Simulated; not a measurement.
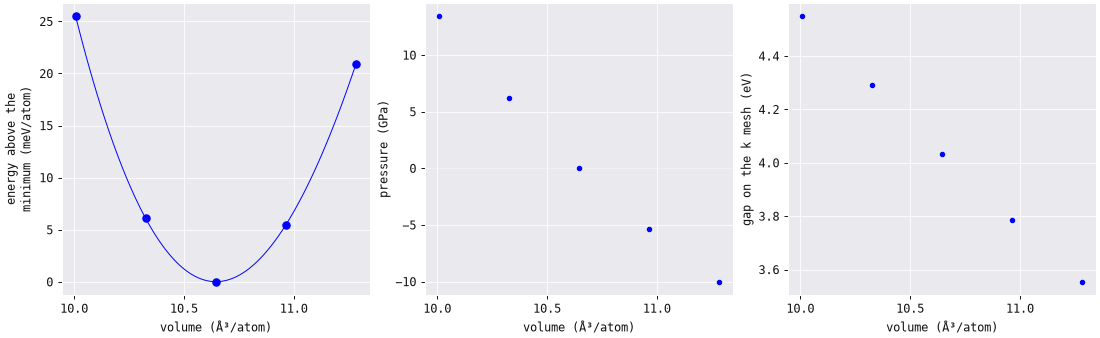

The plot gives the computed energy above the minimum, pressure and gap on the k mesh against volume for AlN, space group P6_3mc (No. 186).

Structure:
```xyz
4
Lattice="3.1302 0.0000 0.0000 -1.5651 2.7109 0.0000 0.0000 0.0000 5.0180" Properties=species:S:1:pos:R:3 pbc="T T T"
Al    0.0000    1.8072   -0.0039
Al    1.5651    0.9036    2.5051
N     0.0000    1.8072    1.9107
N     1.5651    0.9036    4.4197
```

Computed with an electronic-structure code: third-order Birch-Murnaghan fit to density functional energies at scaled volumes of the given relaxed cell, shape and atoms relaxed at each volume (as far as symmetry leaves them free); energies count from the fitted minimum; plane waves with PAW datasets, Γ-centred k mesh. Level: PBE, no spin polarisation.

- wave cutoff: 420 eV
- k mesh: 12×12×6
- occupations: Gaussian
- smearing width: 0.02 eV

Give the fitted equation-of-state parameters.

Answer. A third-order Birch–Murnaghan fit gives V0 = 10.65 Å³/atom, B0 = 193 GPa and B′ = 3.9.

Read off the course of the pressure.

Answer. It falls from 13.43 GPa at volume 10.007 Å³/atom to −10.02 GPa at 11.284 Å³/atom, and changes sign near 10.64 Å³/atom.

Does the gap close anywhere in the range?

Answer. It stays open and runs from 4.549 eV at volume 10.007 Å³/atom to 3.554 eV at 11.284 Å³/atom.

Wall-clock times with 4 atoms in the input, where recorded: PBE fixed-volume relaxation (4 runs), 8 to 13 s each; PBE cell relaxation, 22 s. They ran on one thread of Arm Neoverse V2. Launch command: `dft run input.yaml --threads 1 --pin off --max-ram 2560MiB --backend cpu --events-out ev --progress --plain --runs-dir out`. Each time covers all that its run computed. The hosts were shared with other jobs. The program was a development build.
